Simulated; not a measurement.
# CuCl (P6_3mc): notebook

One crystal, CuCl, is run at these levels: LDA; tasks: single point, equation of state.

Program: an electronic-structure code. These are calculated values, not measurements. Logs are shortened: lines on timing, memory, paths and dates and some standing lists are left out, and cuts for length are marked.

### Step 1. The crystal as given

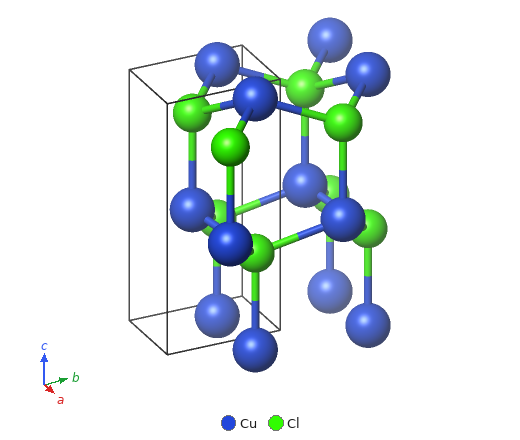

The structure, seen slightly off an axis (copper blue, chlorine green).

### Step 2. Single point, LDA, 19.98 Å³/atom (volume scaled by 0.94)

input.yaml reads:

```yaml
crystal:
  lattice:
    - [3.8301816851, 0.0, 0.0]
    - [-1.9150908425, 3.3170346404, 0.0]
    - [0.0, 0.0, 6.288942818]
  atoms:
    - { symbol: Cu, position: [0.6666666667, 0.3333333333, 0.5] }
    - { symbol: Cu, position: [0.3333333333, 0.6666666667, 0.0] }
    - { symbol: Cl, position: [0.6666666667, 0.3333333333, 0.885] }
    - { symbol: Cl, position: [0.3333333333, 0.6666666667, 0.385] }
kpoints:
  mp_grid: { grid: [8, 8, 4] }
scf:
  occupations: { method: fermi_dirac, width: 0.05 }
hamiltonian:
  xc: lda
  pseudopotentials: { kind: all_electron, lapw: { basis_error: 0.002 } }
output:
  forces: true
  stress: true
  eigenvalues: true
```

Potentials or basis: all-electron LAPW, scalar-relativistic.

On the command line:

```
$ dft run input.yaml --threads 2 --pin off --max-ram 6144MiB --backend cpu --events-out ev --progress --plain --runs-dir out
```

Standard output:

```text
Warning: RAYON_NUM_THREADS=2 ignored (pool sized by the plan → 2); use --threads N
LAPW: plane waves up to 8.385 Å⁻¹, error target 2.0e-3 eV per atom; small_component_spin mean_spin; Cl in spheres of 1.039 Å, 15 of its electrons in bands, Dirac shells []; Cu in spheres of 1.288 Å, 19 of its electrons in bands, Dirac shells [] (how accurate: hamiltonian.pseudopotentials.lapw.basis_error, Limitations)
Engine: dft, aarch64-unknown-linux-gnu
Pseudopotentials: kind: all_electron
Pseudopotential: Cu, LAPW, valence charge 19, lapw/all_electron/scalar/gaussian/Cu, Koelling and Harmon's equation, gaussian nucleus
Pseudopotential: Cl, LAPW, valence charge 15, lapw/all_electron/scalar/gaussian/Cl, Koelling and Harmon's equation, gaussian nucleus
Functional definition: SPW92
  exchange = slater_x
  correlation = pw_c
Crystal: 4 atoms, lattice volume = 79.900 Å³
Basis set: ecut = 267.89754540336725 eV, 785 PW (Γ), exchange–correlation at level 2
Bands: 41, of which v1, the nominal top of the filled ones, is band 34 counted from 1 (33 counted from 0)
Symmetry: 12 space group operations
Space group: P63mc (ITA 186), of the structure as read, at distance tolerance 4.3e-5 Å
k-points: 30 of 256 (time reversal used)
Non-local potential: Cu, projectors of the file, none
Non-local potential: Cl, projectors of the file, none
Initial density: superposition of atomic densities (chi_scale 0.1, normalization cell, long waves kept (reshape's long-wave potential 0.00 eV rms))
Initial wavefunctions: plane waves of lowest kinetic energy (no species holds an atomic orbital)
Functional: x = slater, c = lda
iter 1 solved again at ethr=8.28e-4 eV; its pass at ethr=1.00e-1 eV (dr2=5.63e-1 eV) is discarded
SCF iter   1: F=—  HF=-114977.051825 eV  |F-HF|=—  |Δ(HF+E_count)|=         —  Δρ=2.30e-2  dr2=5.66e-1  ethr=8.28e-4  ⟨swp⟩=2.0  Hψ=8377  notcnv=0
preconditioner: auto → Resta (q_TF=auto, 2.656 Å⁻¹)  ε∞=7.9  [insulator: Δε(μ)=0.338 eV  Ē_g=9.504 eV  σ=0.050 eV  W_gap=0.81  n_scr=22 (ndim 8)  ℏωp=24.9 eV  f_vac=0.182  D(μ)=0.15/eV (n_scr^D=0)  ε∞_Penn≈7.9]
SCF iter   2: F=—  HF=-114977.331120 eV  |F-HF|=—  |Δ(HF+E_count)|=   2.79e-1  Δρ=1.14e-2  dr2=1.34e-1  ethr=8.28e-4  ⟨swp⟩=3.0  Hψ=4232  notcnv=0
SCF iter   3: F=—  HF=-114976.618984 eV  |F-HF|=—  |Δ(HF+E_count)|=   7.12e-1  Δρ=8.82e-3  dr2=7.87e-2  ethr=1.98e-4  ⟨swp⟩=3.0  Hψ=4041  notcnv=0
SCF iter   4: F=—  HF=-114976.576161 eV  |F-HF|=—  |Δ(HF+E_count)|=         —  Δρ=3.64e-3  dr2=1.56e-2  ethr=1.16e-4  ⟨swp⟩=2.0  Hψ=3652  notcnv=0
the basis was enlarged: its passes take 55.6 KiB over the memory plan, 2 of 2 planned eigensolver slots
iter 5 solved again at ethr=1.19e-6 eV; its pass at ethr=2.29e-5 eV (dr2=8.12e-4 eV) is discarded
SCF iter   5: F=—  HF=-114976.571996 eV  |F-HF|=—  |Δ(HF+E_count)|=   4.17e-3  Δρ=8.82e-4  dr2=8.11e-4  ethr=1.19e-6  ⟨swp⟩=2.0  Hψ=6164  notcnv=0
SCF iter   6: F=—  HF=-114976.571351 eV  |F-HF|=—  |Δ(HF+E_count)|=   6.45e-4  Δρ=3.70e-4  dr2=1.66e-4  ethr=1.19e-6  ⟨swp⟩=2.0  Hψ=3535  notcnv=0
SCF iter   7: F=—  HF=-114976.571298 eV  |F-HF|=—  |Δ(HF+E_count)|=   5.26e-5  Δρ=8.73e-5  dr2=1.25e-5  ethr=2.43e-7  ⟨swp⟩=2.1  Hψ=3540  notcnv=0
SCF iter   8: F=—  HF=-114976.571300 eV  |F-HF|=—  |Δ(HF+E_count)|=   1.66e-6  Δρ=2.13e-5  dr2=3.28e-7  ethr=1.84e-8  ⟨swp⟩=3.0  Hψ=3657  notcnv=0
SCF iter   9: F=—  HF=-114976.571299 eV  |F-HF|=—  |Δ(HF+E_count)|=   7.11e-7  Δρ=6.76e-6  dr2=4.48e-8  ethr=4.83e-10  ⟨swp⟩=2.8  Hψ=3589  notcnv=0
SCF iter  10: F=-114976.571299 eV  HF=-114976.571299 eV  |F-HF|=6.27e-9  |Δ(HF+E_count)|=   6.11e-8  Δρ=2.14e-6  dr2=4.55e-9  ethr=6.59e-11  ⟨swp⟩=2.0  Hψ=3536  notcnv=0
SCF 1 converged in 10 iterations: F = -114976.571299 eV  dr2 = 4.55e-9
SCF converged after 10 iterations
Free energy (F): -114976.571299 eV
Harris-Foulkes:  -114976.571299 eV  (|F-HF|=6.27e-9)
Internal energy: -114976.571137 eV  (E = F + TS)
E sigma→0 (E₀):  -114976.571218 eV
Entropy (-TS):   -0.000162 eV (-0.041 meV/atom)
Fermi energy:    7.445421 eV
--- Per-component energies (eV) ---
  E_band       = -4147.058675
  E_kinetic    = 116584.410155
  E_xc         = -5002.366230
  E_electrostatic = -226558.615062  (all electrons and nuclei)
  E_smearing   = -0.000162  (= −TS)
  E_closure    = 0.000000  (closes the sum)
  E_atoms      = -114961.171243  (free atoms, spherical and without spin; not in F)
  Σ components = -114976.571299   (vs F -114976.571299, Δ=0.00e0)
  Basis errors (estimates in eV, not in F): energy 8.7e-4 per atom: plane waves 8.2e-4 (5.0e-4 summed), levels above the bands 1.2e-59, relativity 2.5e-9, radial functions 5.9e-5, core shells 4.3e-10; eigenvalues (radial functions only) 2.4e-6; not estimated: angular momenta, meshes, grids; target (lapw.basis_error) 2.0e-3; muffin-tin radii Cl 1.039 Å, Cu 1.288 Å
--- Forces (eV/Å), atoms counted from 1 ---
  atom   1  Cu     0.00000000    -0.00000000     0.06290787
  atom   2  Cu     0.00000000     0.00000000     0.06290787
  atom   3  Cl    -0.00000000    -0.00000000    -0.06290732
  atom   4  Cl    -0.00000000     0.00000000    -0.06290732
  max |Σ_I F_I| component: 1.10e-6 eV/Å
--- Stress (GPa, compression-positive) ---
       -6.331048       0.000000      -0.000000
        0.000000      -6.331048       0.000000
       -0.000000       0.000000      -6.840406
  P = ⅓ Tr σ = -6.5008 GPa (-65.008 kbar)
--- Band table (eV; the first three rows and the last of 30) ---
  k-point 0: bands = ["-239.3157", "-239.3157", "-179.2128", "-179.2128", "-179.2128", "-179.2128", "-179.2054", "-179.2054", "-103.1042", "-103.1042", "-60.9755", "-60.9755", "-60.9754", "-60.9754", "-60.9692", "-60.9688", "-9.6375", "-9.1915", "0.7153", "2.2527", "2.2527", "2.2986", "2.2986", "2.5017", "5.5436", "5.5436", "5.7443", "5.7443", "5.8254", "6.7069", "6.7069", "6.9567", "7.2056", "7.2056", "7.6089", "9.7039", "13.7285", "13.7285", "13.8227", "13.9195", "14.7252"]
  k-point 1: bands = ["-239.3157", "-239.3157", "-179.2128", "-179.2128", "-179.2128", "-179.2128", "-179.2054", "-179.2054", "-103.1042", "-103.1042", "-60.9755", "-60.9755", "-60.9754", "-60.9754", "-60.9692", "-60.9688", "-9.5762", "-9.2611", "0.9254", "2.1613", "2.2574", "2.2574", "2.2898", "2.2898", "5.5800", "5.5800", "5.7238", "5.7238", "5.9714", "6.6670", "6.7702", "6.7702", "7.1247", "7.1247", "8.2965", "9.6676", "13.3370", "13.3656", "13.7754", "13.7754", "14.4510"]
  k-point 2: bands = ["-239.3157", "-239.3157", "-179.2128", "-179.2128", "-179.2128", "-179.2128", "-179.2054", "-179.2054", "-103.1042", "-103.1042", "-60.9754", "-60.9754", "-60.9754", "-60.9754", "-60.9690", "-60.9690", "-9.4227", "-9.4227", "1.4845", "1.4845", "2.2716", "2.2716", "2.2716", "2.2716", "5.6596", "5.6596", "5.6596", "5.6596", "6.3064", "6.3064", "6.9389", "6.9389", "6.9389", "6.9389", "9.2725", "9.2725", "12.8539", "12.8539", "14.0129", "14.0129", "14.0129"]
  k-point 29: bands = ["-239.3157", "-239.3157", "-179.2128", "-179.2128", "-179.2128", "-179.2128", "-179.2054", "-179.2054", "-103.1042", "-103.1042", "-60.9758", "-60.9758", "-60.9757", "-60.9757", "-60.9690", "-60.9690", "-9.0698", "-9.0698", "0.8699", "0.8699", "1.6782", "1.6782", "2.4793", "2.4793", "5.4751", "5.4751", "5.7394", "5.7394", "5.8806", "5.8806", "6.0268", "6.0268", "6.3391", "6.3391", "11.2955", "11.2955", "12.7783", "12.7783", "13.2891", "13.2891", "16.0404"]
```

It took 19 s on 2 threads of Arm Neoverse V2, shared host; peak memory 0.38 GiB.

Results:

```
Free energy            : -114976.5713 eV
Pressure               : -6.5 GPa
Largest force          : 0.063 eV/Å
Band gap on the k mesh : 0.40 eV, direct
```

### Step 3. Single point, LDA, 20.40 Å³/atom (volume scaled by 0.96)

Edit input.yaml of step 2 so:

```diff
@@ -2,5 +2,5 @@
   lattice:
-    - [3.8301816851, 0.0, 0.0]
-    - [-1.9150908425, 3.3170346404, 0.0]
-    - [0.0, 0.0, 6.288942818]
+    - [3.8571556843, 0.0, 0.0]
+    - [-1.9285778421, 3.3403948089, 0.0]
+    - [0.0, 0.0, 6.3332326069]
   atoms:
```

Potentials or basis: all-electron LAPW, scalar-relativistic.

On the command line:

```
$ dft run input.yaml --threads 2 --pin off --max-ram 6144MiB --backend cpu --events-out ev --progress --plain --runs-dir out
```

Run time: 20 s. Hardware: 2 threads of Arm Neoverse V2, shared host; peak memory 0.38 GiB.

It converged, with:

* Free energy: -114976.4982 eV
* Pressure: -7.3 GPa
* Largest force: 0.043 eV/Å
* Band gap on the k mesh: 0.37 eV, direct

### Step 4. Single point, LDA, 20.83 Å³/atom (volume scaled by 0.98)

Edit input.yaml of step 3 so:

```diff
@@ -2,5 +2,5 @@
   lattice:
-    - [3.8571556843, 0.0, 0.0]
-    - [-1.9285778421, 3.3403948089, 0.0]
-    - [0.0, 0.0, 6.3332326069]
+    - [3.8837575986, 0.0, 0.0]
+    - [-1.9418787993, 3.3634327425, 0.0]
+    - [0.0, 0.0, 6.3769114534]
   atoms:
```

On the command line:

```
$ dft run input.yaml --threads 2 --pin off --max-ram 6144MiB --backend cpu --events-out ev --progress --plain --runs-dir out
```

It took 19 s on 2 threads of Arm Neoverse V2, shared host; peak memory 0.39 GiB.

The run converged. Its results:

| Item | Value |
| --- | --- |
| Free energy | -114976.4178 eV |
| Pressure | -7.9 GPa |
| Largest force | 0.025 eV/Å |
| Band gap on the k mesh | 0.33 eV, direct |

### Step 5. Single point, LDA, 21.25 Å³/atom

Edit input.yaml of step 4 so:

```diff
@@ -2,5 +2,5 @@
   lattice:
-    - [3.8837575986, 0.0, 0.0]
-    - [-1.9418787993, 3.3634327425, 0.0]
-    - [0.0, 0.0, 6.3769114534]
+    - [3.91, 0.0, 0.0]
+    - [-1.955, 3.3861593288, 0.0]
+    - [0.0, 0.0, 6.42]
   atoms:
```

On the command line:

```
$ dft run input.yaml --threads 2 --pin off --max-ram 6144MiB --backend cpu --events-out ev --progress --plain --runs-dir out
```

Run time: 18 s. Hardware: 2 threads of Arm Neoverse V2, shared host; peak memory 0.38 GiB.

It converged, with:

- Free energy: -114976.3310 eV
- Pressure: -8.4 GPa
- Largest force: 0.009 eV/Å
- Band gap on the k mesh: 0.30 eV, direct

### Step 6. Single point, LDA, 21.68 Å³/atom (volume scaled by 1.02)

Edit input.yaml of step 5 so:

```diff
@@ -2,5 +2,5 @@
   lattice:
-    - [3.91, 0.0, 0.0]
-    - [-1.955, 3.3861593288, 0.0]
-    - [0.0, 0.0, 6.42]
+    - [3.9358947944, 0.0, 0.0]
+    - [-1.9679473972, 3.4085848786, 0.0]
+    - [0.0, 0.0, 6.4625177954]
   atoms:
```

Potentials or basis: all-electron LAPW, scalar-relativistic.

On the command line:

```
$ dft run input.yaml --threads 2 --pin off --max-ram 6144MiB --backend cpu --events-out ev --progress --plain --runs-dir out
```

Run time: 18 s. Hardware: 2 threads of Arm Neoverse V2, shared host; peak memory 0.38 GiB.

It converged, with:

```yaml
Free_energy: -114976.2388 eV
Pressure: -8.9 GPa
Largest_force: 0.005 eV/Å
Band_gap_on_the_k_mesh: 0.28 eV, direct
```

### Step 7. Single point, LDA, 22.10 Å³/atom (volume scaled by 1.04)

Edit input.yaml of step 6 so:

```diff
@@ -2,5 +2,5 @@
   lattice:
-    - [3.9358947944, 0.0, 0.0]
-    - [-1.9679473972, 3.4085848786, 0.0]
-    - [0.0, 0.0, 6.4625177954]
+    - [3.9614532689, 0.0, 0.0]
+    - [-1.9807266345, 3.4307191668, 0.0]
+    - [0.0, 0.0, 6.5044833725]
   atoms:
```

On the command line:

```
$ dft run input.yaml --threads 2 --pin off --max-ram 6144MiB --backend cpu --events-out ev --progress --plain --runs-dir out
```

It took 19 s on 2 threads of Arm Neoverse V2, shared host; peak memory 0.38 GiB.

It converged, with:

| Quantity | Value |
| --- | --- |
| Free energy | -114976.1422 eV |
| Pressure | -9.3 GPa |
| Largest force | 0.019 eV/Å |
| Band gap on the k mesh | 0.25 eV, direct |

### Step 8. Single point, LDA, 22.53 Å³/atom (volume scaled by 1.06)

Edit input.yaml of step 7 so:

```diff
@@ -2,5 +2,5 @@
   lattice:
-    - [3.9614532689, 0.0, 0.0]
-    - [-1.9807266345, 3.4307191668, 0.0]
-    - [0.0, 0.0, 6.5044833725]
+    - [3.9866861357, 0.0, 0.0]
+    - [-1.9933430678, 3.4525714704, 0.0]
+    - [0.0, 0.0, 6.54591432]
   atoms:
```

On the command line:

```
$ dft run input.yaml --threads 2 --pin off --max-ram 6144MiB --backend cpu --events-out ev --progress --plain --runs-dir out
```

It took 21 s on 2 threads of Arm Neoverse V2, shared host; peak memory 0.38 GiB.

It converged, with:

```
Free energy            : -114976.0417 eV
Pressure               : -9.6 GPa
Largest force          : 0.031 eV/Å
Band gap on the k mesh : 0.23 eV, direct
```

### Step 9. Equation of state, LDA

Potentials or basis: all-electron LAPW, scalar-relativistic.

No new run: the results of the series are fitted here.

What came out:

```
Equilibrium volume : outside the volumes run
```

Energy against volume, from the lowest point:
```csv
volume (Å³/atom),energy (meV/atom)
19.975,0.00
20.400,18.27
20.825,38.38
21.250,60.07
21.675,83.11
22.100,107.28
22.525,132.40
```

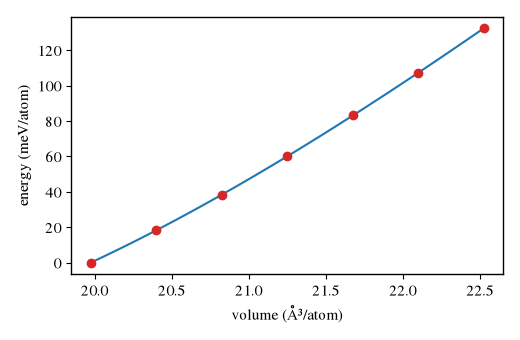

E(V) and its fit.

Caveat: the run has no spin polarisation, which matters if the crystal is magnetic.
